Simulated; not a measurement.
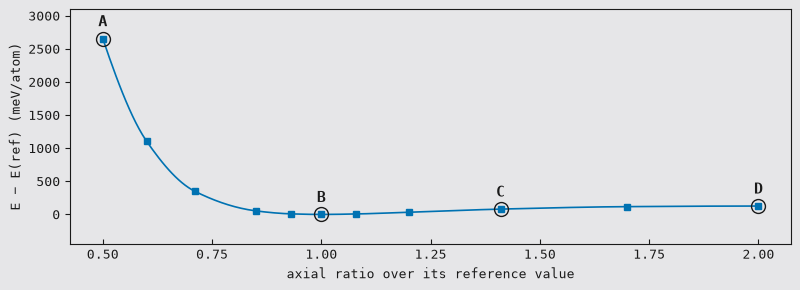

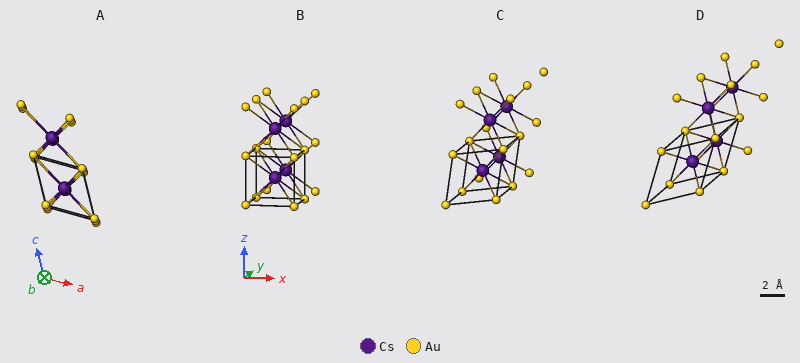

A scan of a crystal of CsAu (Pm-3m): the ratio of the cell's length along [111] to its lengths across, counted as 1 for the reference, is changed at fixed volume (a trigonal path), with the atoms kept at their fractional coordinates. x, y and z are the Cartesian axes of the input. The lettered frames are marked on the plot. The picture is a ball-and-stick view of the cell of the calculation, repeated 1 × 2 × 2 with one cell outlined, seen slightly off an axis.

Computed with an electronic-structure code, DFT PBE, scalar-relativistic, plane waves, PAW. (plane-wave cutoff 420 eV; k-point mesh 8 × 8 × 8; occupations gaussian; smearing width 0.05 eV; no spin polarisation). Energies (free energies at the smearing named) are counted from the cell as listed in its source, which wasn't relaxed.

Q: What does the scan show?

A: The lowest computed point lies at the relative ratio 1.00 (0 meV/atom). The end points stand at 2656 meV/atom (0.50) and 127 meV/atom (2.00). The unrelaxed reference is under a pressure of 1.0 GPa. The distortion takes the space group from Pm-3m to R-3m, except for Fm-3m at 2.00. At the relative ratio 2.00 the cell of the drawing goes a 4.258 → 4.779 Å, b 4.258 → 4.779 Å, c 4.258 → 4.779 Å, α 90.0° → 60.0°, β 90.0° → 60.0°, γ 90.0° → 60.0°. The band gap on the mesh, 0.97 eV in the reference, closes at 0.50, 0.60.

Run times: 11 of the runs behind this (PBE single point; inputs of 2 atoms) needed 2.8 to 7.5 s of wall time each (median 5.6 s), on one thread (processor not recorded). Launch command: `dft run input.yaml --threads 1 --pin off --max-ram 1228MiB --backend cpu --events-out ev --progress --plain --runs-dir out`. The program was a development build.
